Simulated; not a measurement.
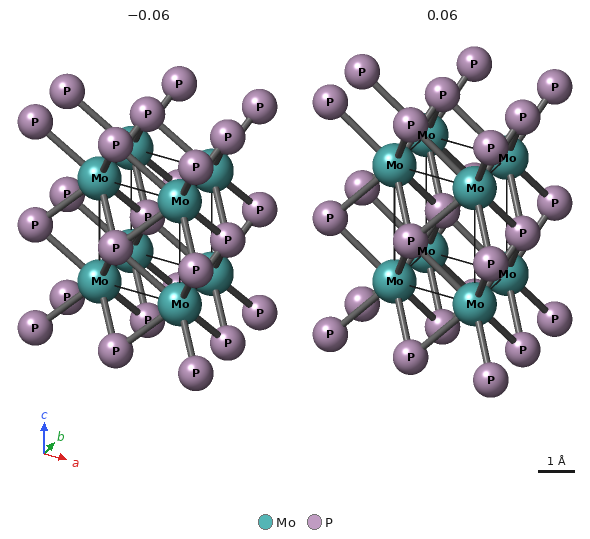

Solid MoP (set up in P-6m2), under strain along c alone (the other axes held, atoms fixed by symmetry), with energies (extrapolated to zero smearing) counted from the relaxed crystal, which is the row at zero. The picture shows the first and the last member. The picture is a ball-and-stick view of the cell of the calculation, seen slightly off an axis.

Computed with an electronic-structure code: DFT PBE, scalar-relativistic, plane waves, PAW. (plane-wave cutoff 420 eV; k-point mesh 18 × 18 × 16; occupations gaussian; smearing width 0.1 eV; no spin polarisation)

```csv
strain,energy (meV/atom),a (Å),c (Å)
−0.06,88.27,3.241,3.004
−0.04,37.85,3.241,3.067
−0.02,?,?,?
0.0,0.00,3.241,3.195
0.02,8.21,3.241,3.259
0.04,32.12,3.241,3.323
0.06,69.83,3.241,3.387
```

> Estimate the missing row from the others, and compare with the calculation.

A parabola through three neighbouring rows (−0.06, −0.04, 0.0) gives, with Lagrange weights, (−0.3333)(88.27) + (1.0000)(37.85) + (0.3333)(0.00) = 8.43 meV/atom. The calculation gives 9.13 meV/atom (a = 3.241 Å, c = 3.131 Å). The estimate is 0.70 meV/atom too low. From the first member to the last: Mo–Mo 3.004 → 3.387 Å, Mo–P 2.399 → 2.524 Å.

The whole series:

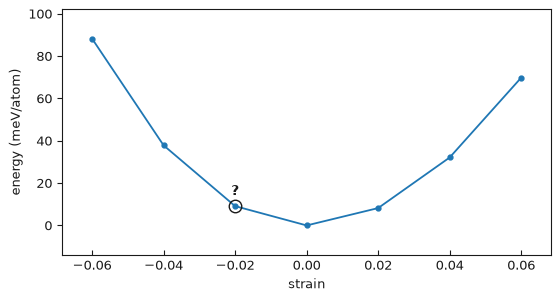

Timing: 7 of the runs behind this (PBE single point; inputs of 2 atoms) needed 8.5 to 14 s of wall time each (median 8.8 s), on one thread of Arm Neoverse V2 or Intel Xeon Platinum 8259CL (Skylake/Cascade Lake). Launch command: `dft run input.yaml --threads 1 --pin off --max-ram 2560MiB --backend cpu --events-out ev --progress --plain --runs-dir out`. The hosts were shared, and the program was a development build.
